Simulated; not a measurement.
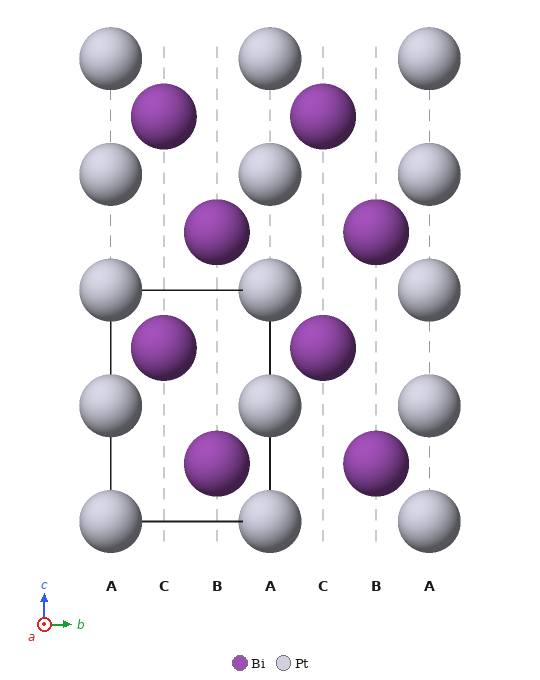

The picture looks along a close-packed row of the hexagonal mesh; c points upwards. The dashed lines mark the three columns A (0, 0), B (1/3, 2/3) and C (2/3, 1/3). The sequence starts with the first layer at or above the cell's origin.

System BiPt; source of the atomic positions: the end point of a relaxation with DFT PBE, scalar-relativistic, plane waves, PAW.

**List the layers of one repeat.**

Pt(A) – Bi(B) – Pt(A) – Bi(C) (four layers in 5.57 Å).

Heights of the layers:

| layer | atoms (column) | height (Å) | to next (Å) |
| --- | --- | --- | --- |
| 1 | Pt(A) | 0.00 | 1.39 |
| 2 | Bi(B) | 1.39 | 1.39 |
| 3 | Pt(A) | 2.79 | 1.39 |
| 4 | Bi(C) | 4.18 | 1.39 |

Timing: a run of the PBE cell relaxation behind this (4 atoms in its input) took 37 s (wall time) on one thread of Intel Xeon 6975P-C (Granite Rapids). The host was shared, and the program was a development build.
